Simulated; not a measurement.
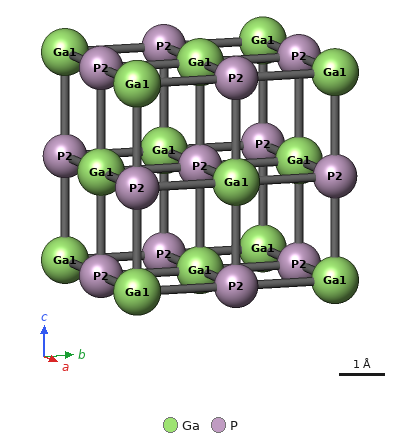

Fig. 1: The structure as given in the input (ball-and-stick view of the cell 4 times as large as that of the calculation, set on its symmetry axes, seen slightly off an axis; atoms are numbered from 1 in the order of the input).

## What a change does: single-point calculation on GaP

System: GaP (Fm-3m, 2 atoms in the cell).
Method of the first run: DFT PBE, scalar-relativistic, plane waves, PAW, no spin polarisation.

The structure was made by swapping elements on the sites of another compound; it need not be a known phase. Text and figures count atoms from 1; the logs count them from 0 in places.

### Input file, the first run
```yaml
crystal:
  lattice:
    - [0.0, 2.3580122323, 2.3580122323]
    - [2.3580122323, 0.0, 2.3580122323]
    - [2.3580122323, 2.3580122323, 0.0]
  atoms:
    - { symbol: Ga, position: [0.0, 0.0, 0.0] }
    - { symbol: P, position: [0.5, 0.5, 0.5] }
basis:
  ecutwfc: 420
kpoints:
  mp_grid: { grid: [16, 16, 16] }
hamiltonian:
  xc: pbe
scf:
  occupations: { method: gaussian, width: 0.1 }
output:
  forces: true
  stress: true
  eigenvalues: true
```

Command:
```bash
dft run input.yaml --threads 1 --pin off --max-ram 1331MiB --backend cpu --events-out ev --progress --plain --runs-dir out
```

Hardware: 1 thread of an x86-64 CPU, shared host.

### Output, shortened to warnings, some set-up lines, iterations and results (the first run)
```
Basis set: ecut = 420 eV, 531 PW (Γ), exchange–correlation on 48×48×48 points (8 copies of the dense FFT grid, shifted against one another)
Symmetry: 48 space group operations
k-points: 145 of 4096
Initial density: superposition of atomic densities (neutral atoms: chi_scale 0, normalization atom), corrected by the library's trained network
[...]
SCF iter   1: F=—  HF=-4537.883733 eV  |F-HF|=—  |Δ(HF+E_count)|=         —  Δρ=5.73e-3  dr2=4.69e-3  ethr=1.77e-3  ⟨swp⟩=5.8  Hψ=11636  notcnv=0
SCF iter   2: F=—  HF=-4537.882911 eV  |F-HF|=—  |Δ(HF+E_count)|=   8.22e-4  Δρ=3.29e-3  dr2=1.68e-3  ethr=2.60e-5  ⟨swp⟩=1.3  Hψ=3138  notcnv=0
SCF iter   3: F=—  HF=-4537.882453 eV  |F-HF|=—  |Δ(HF+E_count)|=   4.59e-4  Δρ=5.26e-4  dr2=3.09e-5  ethr=9.34e-6  ⟨swp⟩=2.0  Hψ=2436  notcnv=0
SCF iter   4: F=—  HF=-4537.882457 eV  |F-HF|=—  |Δ(HF+E_count)|=   4.07e-6  Δρ=4.70e-5  dr2=3.48e-7  ethr=1.71e-7  ⟨swp⟩=2.3  Hψ=3065  notcnv=0
SCF iter   5: F=—  HF=-4537.882457 eV  |F-HF|=—  |Δ(HF+E_count)|=   6.52e-7  Δρ=6.55e-5  dr2=6.36e-7  ethr=1.93e-9  ⟨swp⟩=2.0  Hψ=3198  notcnv=0
SCF iter   6: F=-4537.882457 eV  HF=-4537.882457 eV  |F-HF|=5.71e-9  |Δ(HF+E_count)|=   4.55e-7  Δρ=6.25e-6  dr2=5.70e-9  ethr=5.56e-10  ⟨swp⟩=4.2  Hψ=10198  notcnv=0
SCF 1 converged in 6 iterations: F = -4537.882457 eV  dr2 = 5.70e-9
SCF converged after 6 iterations
Free energy (F): -4537.882457 eV
Harris-Foulkes:  -4537.882457 eV  (|F-HF|=5.71e-9)
Internal energy: -4537.877782 eV  (E = F + TS)
E sigma→0 (E₀):  -4537.880119 eV
Entropy (-TS):   -0.004675 eV (-2.337 meV/atom)
Fermi energy:    13.725193 eV
--- Per-component energies (eV) ---
  E_band       = 45.435339
  E_kinetic    = 195.812752
  E_local      = -1784.619330  (includes V_loc(G=0)·N_el)
  E_nonlocal   = 459.347219
  E_hartree    = 858.105656
  E_xc         = -135.376420
  E_vxc        = -125.168508  (∫ρ·V_xc dr)
  E_paw        = -2556.952461  (= ΣΔE_a)
  E_vpaw       = -416.145246  (= ΣTr[D̂ρ^β])
  E_aug_tail   = -0.000110  (compensation charges beyond the density's cutoff)
  E_ewald      = -1574.195088
  E_smearing   = -0.004675  (= −TS)
  E_closure    = 0.000000  (closes the sum)
  Σ components = -4537.882457   (vs F -4537.882457, Δ=0.00e0)
--- Forces (eV/Å), atoms counted from 1 ---
  atom   1  Ga    -0.00000000     0.00000000    -0.00000000
  atom   2  P      0.00000000    -0.00000000     0.00000000
  max |Σ_I F_I| component: 2.96e-31 eV/Å
--- Stress (GPa, compression-positive) ---
       43.627064       0.000000       0.000000
        0.000000      43.627064      -0.000000
       -0.000000      -0.000000      43.627064
  P = ⅓ Tr σ = 43.6271 GPa (436.271 kbar)
```

The second run used a changed input.

### The two runs side by side

```tsv
quantity	the first run	the second run
outcome	converged	converged
free energy per atom (eV)	−2268.9412	−2268.9491
energy per atom, smearing taken to zero (eV)	−2268.9401	−2268.9473
gap on the mesh (eV)	0.00	0.00
pressure (GPa)	43.63	43.98
largest force (eV/Å)	0.000	0.000
SCF iterations	6	6
irreducible k-points	145	16
plane waves at Γ	531	531
wall time (shared host)	2.3 s	0.65 s
```

Which change of the input explains these differences?

The change (lines with − go, lines with + come):
```diff
-  mp_grid: { grid: [16, 16, 16] }
+  mp_grid: { grid: [6, 6, 6] }
```

The free energy of the second run is 7.8 meV per atom lower, which measures how much it depends on this numerical setting. The pressure goes from 43.63 to 43.98 GPa. The number of SCF iterations is the same. The irreducible k-points go from 145 to 16.

### Output, shortened to warnings, some set-up lines, iterations and results (the second run)
```
Basis set: ecut = 420 eV, 531 PW (Γ), exchange–correlation on 48×48×48 points (8 copies of the dense FFT grid, shifted against one another)
Symmetry: 48 space group operations
k-points: 16 of 216
Initial density: superposition of atomic densities (neutral atoms: chi_scale 0, normalization atom), corrected by the library's trained network
[...]
SCF iter   1: F=—  HF=-4537.898991 eV  |F-HF|=—  |Δ(HF+E_count)|=         —  Δρ=5.55e-3  dr2=3.56e-3  ethr=1.77e-3  ⟨swp⟩=5.6  Hψ=1252  notcnv=0
SCF iter   2: F=—  HF=-4537.898492 eV  |F-HF|=—  |Δ(HF+E_count)|=   4.99e-4  Δρ=3.07e-3  dr2=1.28e-3  ethr=1.98e-5  ⟨swp⟩=1.8  Hψ=369  notcnv=0
SCF iter   3: F=—  HF=-4537.898177 eV  |F-HF|=—  |Δ(HF+E_count)|=   3.15e-4  Δρ=4.93e-4  dr2=8.72e-5  ethr=7.14e-6  ⟨swp⟩=2.0  Hψ=268  notcnv=0
SCF iter   4: F=—  HF=-4537.898125 eV  |F-HF|=—  |Δ(HF+E_count)|=   5.20e-5  Δρ=2.33e-4  dr2=4.33e-6  ethr=4.84e-7  ⟨swp⟩=2.0  Hψ=349  notcnv=0
SCF iter   5: F=—  HF=-4537.898128 eV  |F-HF|=—  |Δ(HF+E_count)|=   3.29e-6  Δρ=7.59e-5  dr2=7.26e-7  ethr=2.41e-8  ⟨swp⟩=2.0  Hψ=344  notcnv=0
SCF iter   6: F=-4537.898128 eV  HF=-4537.898128 eV  |F-HF|=5.20e-9  |Δ(HF+E_count)|=   2.34e-7  Δρ=9.77e-6  dr2=1.92e-8  ethr=5.56e-10  ⟨swp⟩=4.4  Hψ=1103  notcnv=0
SCF 1 converged in 6 iterations: F = -4537.898128 eV  dr2 = 1.92e-8
SCF converged after 6 iterations
Free energy (F): -4537.898128 eV
Harris-Foulkes:  -4537.898128 eV  (|F-HF|=5.20e-9)
Internal energy: -4537.891005 eV  (E = F + TS)
E sigma→0 (E₀):  -4537.894566 eV
Entropy (-TS):   -0.007123 eV (-3.561 meV/atom)
Fermi energy:    13.666657 eV
--- Per-component energies (eV) ---
  E_band       = 45.423709
  E_kinetic    = 195.857382
  E_local      = -1784.656747  (includes V_loc(G=0)·N_el)
  E_nonlocal   = 459.353857
  E_hartree    = 858.070671
  E_xc         = -135.406855
  E_vxc        = -125.203412  (∫ρ·V_xc dr)
  E_paw        = -2556.914115  (= ΣΔE_a)
  E_vpaw       = -416.070545  (= ΣTr[D̂ρ^β])
  E_aug_tail   = -0.000110  (compensation charges beyond the density's cutoff)
  E_ewald      = -1574.195088
  E_smearing   = -0.007123  (= −TS)
  E_closure    = 0.000000  (closes the sum)
  Σ components = -4537.898128   (vs F -4537.898128, Δ=0.00e0)
--- Forces (eV/Å), atoms counted from 1 ---
  atom   1  Ga    -0.00000000     0.00000000     0.00000000
  atom   2  P      0.00000000    -0.00000000     0.00000000
  max |Σ_I F_I| component: 1.18e-30 eV/Å
--- Stress (GPa, compression-positive) ---
       43.979252       0.000000       0.000000
        0.000000      43.979252      -0.000000
        0.000000      -0.000000      43.979252
  P = ⅓ Tr σ = 43.9793 GPa (439.793 kbar)
```

For both runs: The cell is under a pressure of 44 GPa at this level, so it is not at its equilibrium volume.
